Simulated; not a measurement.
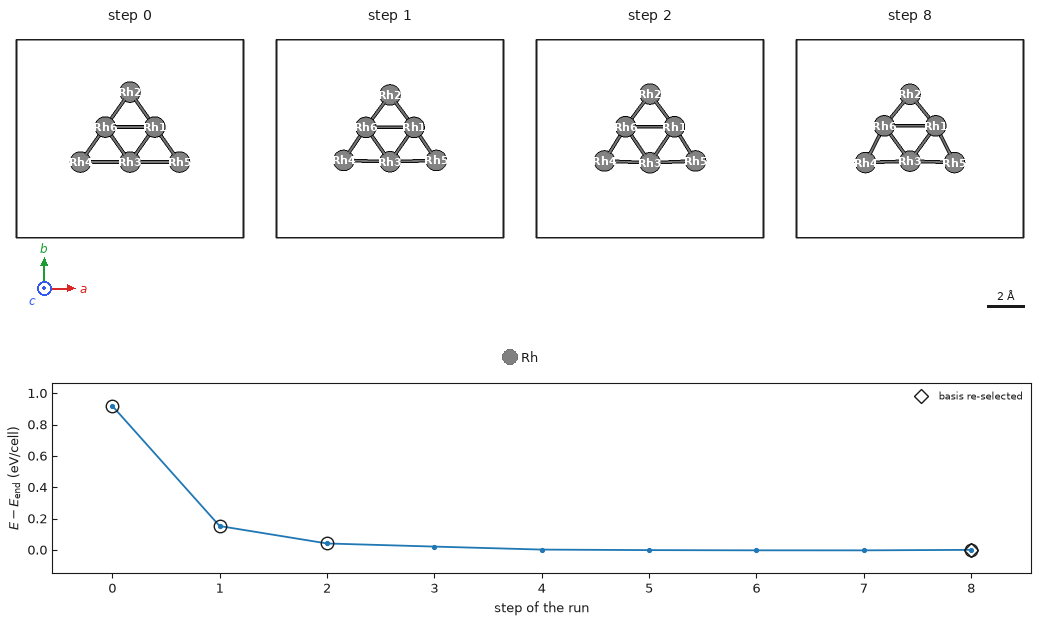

Frames of a relaxation of a wire of composition Rh, marked on the history of the run. A ball-and-stick model of the 2 repeat of the cell, with the vacuum cut short, seen along the c axis.

Case: wire along [1 1 0], 6 atoms a period.

The calculation used DFT PBE, scalar-relativistic, plane waves, PAW.

Input
```yaml
crystal:
  lattice:
    - [14.4, 0.0, 0.0]
    - [0.0, 13.1, 0.0]
    - [0.0, 0.0, 2.7082034564]
  atoms:
    - { symbol: Rh, position: [0.5940348422, 0.5, 0.0] }
    - { symbol: Rh, position: [0.5, 0.6461823686, 0.5] }
    - { symbol: Rh, position: [0.5, 0.3538176314, 0.5] }
    - { symbol: Rh, position: [0.3119303155, 0.3538176314, 0.5] }
    - { symbol: Rh, position: [0.6880696845, 0.3538176314, 0.5] }
    - { symbol: Rh, position: [0.4059651578, 0.5, 0.0] }
basis:
  ecutwfc: 420
kpoints:
  mp_grid: { grid: [1, 1, 20] }
hamiltonian:
  xc: pbe
scf:
  occupations: { method: gaussian, width: 0.05 }
output:
  forces: true
  stress: true
  eigenvalues: true
  populations: true
  write_density: true
  write_potential: true
  elf: true
  volumetric_format: npy
relax:
  adjacent_minimum: "off"
  f_tol: 0.02
  max_steps: 45
  cell: { fix: [a, b, alpha, beta, gamma], stress_tol: 0.03 }
```

Launched with:
```bash
dft run input.yaml --threads 4 --pin off --max-ram 11264MiB --backend cpu --events-out ev --progress --plain --runs-dir out
```

### Describe the path.

Over 7 accepted moves (8 points after the start) the energy falls by 0.919 eV per cell of the calculation. The largest force component goes from 1.6 to 0.018 eV/Å. At 1 point the geometry stayed and the basis and grid were re-selected for the new cell (energy shift of 3.2 meV per cell of the calculation at most each time). The largest moves relative to the centre of the atoms, 0.28 Å, are those of Rh4 and Rh5. Along the periodic axis the drawn cell goes c 5.416 → 5.168 Å (−4.6 %). Among the contacts that change: Rh3–Rh4 2.708 → 2.436 Å, Rh1–Rh1 2.708 → 2.584 Å, Rh1–Rh5 2.708 → 2.596 Å, Rh1–Rh6 2.708 → 2.815 Å. Among the angles between lasting bonds that change: Rh1–Rh2–Rh6 60.0° → 66.2°, Rh1–Rh2–Rh6 90.0° → 95.8°, Rh3–Rh4–Rh6 60.0° → 65.2°. Energy changes below include the shifts from bases selected anew. From step 0 to 1: Rh atoms move most (0.19 Å), energy −0.767 eV per cell of the calculation. From step 1 to 2: Rh3 moves most (0.06 Å), energy −0.111 eV per cell of the calculation. From step 2 to 8: Rh atoms move most (0.10 Å), energy −40.7 meV per cell of the calculation.

```
step  E − E(0), meV/atom  largest force component, eV/Å                      note
   0                0.00                         1.5786                          
   1             -127.84                         0.6981                          
   2             -146.38                         0.3248                          
   3             -149.70                         0.3431                          
   4             -152.89                         0.0962                          
   5             -153.46                         0.0559                          
   6             -153.67                         0.0386                          
   7             -153.70                         0.0177                          
   8             -153.17                         0.0178  same geometry, new basis
```

Limits of the set-up: the k-point mesh may be coarse for a cell with partly filled bands.

The PBE cell relaxation behind this (6 atoms in its input) took 1.7 min of wall time on 4 threads of AMD EPYC 7R43 (Zen 3), with a peak memory of 1.1 GiB. The host was shared with other jobs. The program was a development build.
